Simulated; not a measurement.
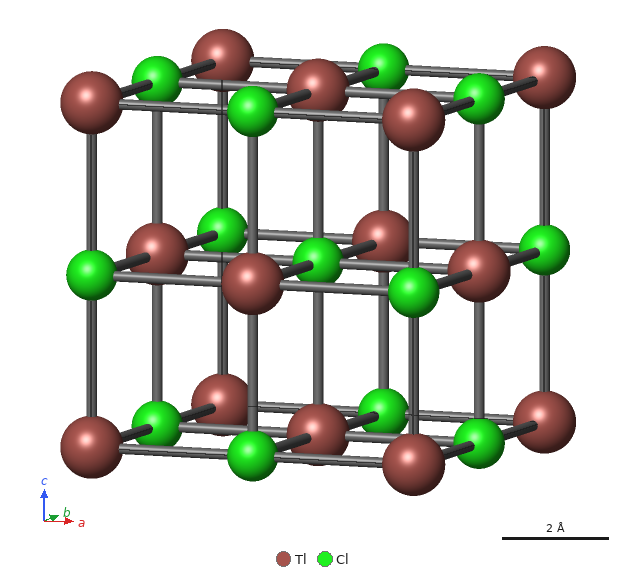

Crystal structure, ball-and-stick style, seen slightly off an axis. The lines enclose the conventional unit cell; boundary atoms appear with their images.

The box has a = 6.569 Å, b = 6.569 Å, c = 6.569 Å, α = 90.00°, β = 90.00°, γ = 90.00°.

**Formula?**

TlCl. The cell holds 4 Tl, 4 Cl, counting shared atoms by their share.

**Which of the 230 space groups is it?**

Fm-3m (No. 225), with Tl on 4a and Cl on 4b.

**How is Cl coordinated?**

Six Tl in an octahedral arrangement at about 3.3 Å.

**Is the bonded network molecular, chain-like, layered or three-dimensional?**

The bonds build a three-dimensional framework.

The structure comes from a structure listed in the Materials Project. The cell was then strained or its atoms displaced on purpose. It was run through an electronic-structure code as a DFT input.

Time and hardware: the PBE single point behind this (2 atoms in its input) needed 1 s on one thread (processor not recorded). The program was a development build.
